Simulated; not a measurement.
## Electronic structure of Ta2N in real space

Input

```
crystal:
  lattice:
    - [5.2965720514, 0.0, 0.0]
    - [-2.6482860257, 4.5869659495, 0.0]
    - [0.0, 0.0, 4.9391825701]
  atoms:
    - { symbol: Ta, position: [0.66636167, 0.66636167, 0.75361826] }
    - { symbol: Ta, position: [0.0, 0.33363833, 0.75361826] }
    - { symbol: Ta, position: [0.33363833, 0.0, 0.75361826] }
    - { symbol: Ta, position: [0.33363833, 0.33363833, 0.24638174] }
    - { symbol: Ta, position: [0.0, 0.66636167, 0.24638174] }
    - { symbol: Ta, position: [0.66636167, 0.0, 0.24638174] }
    - { symbol: "N", position: [0.66666667, 0.33333333, 0.5] }
    - { symbol: "N", position: [0.33333333, 0.66666667, 0.5] }
    - { symbol: "N", position: [0.0, 0.0, 0.0] }
basis:
  ecutwfc: 420
kpoints:
  mp_grid: { grid: [12, 12, 8] }
hamiltonian:
  xc: pbe
scf:
  occupations: { method: gaussian, width: 0.1 }
output:
  forces: true
  stress: true
  eigenvalues: true
  populations: true
  write_density: true
  write_potential: true
  elf: true
  volumetric_format: npy
```

Run with:

```sh
dft run input.yaml --threads 2 --pin off --max-ram 5120MiB --backend cpu --events-out ev --progress --plain --runs-dir out
```

Below, planes, directions and counts refer to the conventional cell (a = 5.30 Å, b = 5.30 Å, c = 4.94 Å, α = 90.00°, β = 90.00°, γ = 120.00°).

Space group P-31m; a structure from a database of computed crystals, not necessarily the ambient phase; computed pressure about 3 GPa in this cell; computed without spin polarisation.

Level of theory: DFT PBE, scalar-relativistic, plane waves, PAW.

In a PAW calculation such maps are meaningful between the atoms, not at the nuclei.

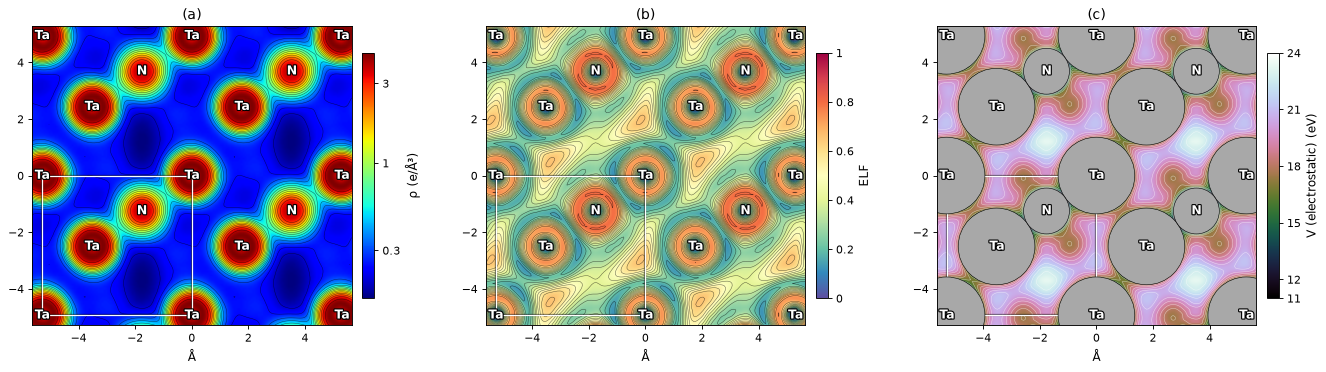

Figure 1. (a) valence electron density; (b) ELF; (c) electrostatic potential (local pseudopotential plus Hartree) felt by an electron on the (010) plane of the conventional cell. Grey discs cover the atomic cores in the potential map.

**What does the map show?**

Atoms in the plane: Ta and N.
Ta–N (2.16 Å): ρ at the midpoint is about 0.6 e/Å³; the ELF peaks at about 0.80 in the valence shell of N, 0.6 Å from its nucleus, and drops to about 0.15 between the two atoms (no localised pair shows between them).
Ta–Ta (3.01 Å): the density is about 0.25 e/Å³ at the midpoint; the ELF is about 0.25 at the midpoint (no shared electron pair shows on this line).
Ta–Ta (3.07 Å): ρ is about 0.25 e/Å³ halfway; the ELF is about 0.30 at the midpoint (no localised pair shows between them).
Between the atoms the lowest density in this plane is 0.15 e/Å³.
The features right at Ta lie inside the PAW spheres, where the map follows smoothed inner orbitals and isn't to be read closely.
Outside the cores the potential energy rises away from the atoms and is highest about 2.1 Å from the nearest atoms; its zero is arbitrary.

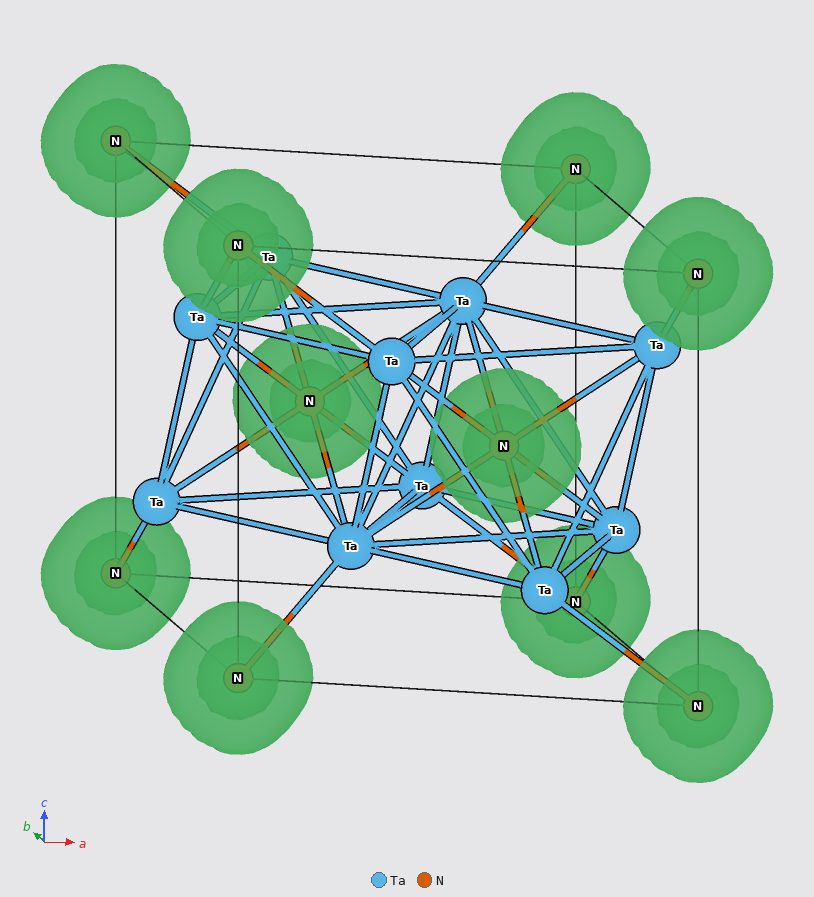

Figure 2. Isosurface of the ELF at 0.7 (green), seen slightly off an axis. Only the valence region is drawn (cores and ρ < 0.01 e/Å³ removed). Sticks mark near contacts.

**Describe the localisation domains.**

The ELF exceeds this value in three regions wrapped around N (the valence shell of each), counted in one cell of 9 atoms. Regions shared between cells count once. Along the contacts the grid gives the following. Ta–N (2.15 Å): the ELF peaks at about 0.80 in the valence shell of N, 0.6 Å from its nucleus, and drops to about 0.20 between the two atoms; no shared electron pair shows on this line. Ta–Ta (3.00 Å): the ELF is about 0.40 at the midpoint.

**Metal or insulator at this level of theory?**

It has no gap at the Fermi level in this calculation; for some compounds with open d or f shells that is a failure of the functional, or of the magnetic order tried, and not a property.

Run time: a run of the PBE single point behind this (9 atoms in its input) took 38 s on 2 threads of Intel Xeon at 2.7 GHz, with a peak memory of 0.83 GiB. The host was shared, and the program was a development build.
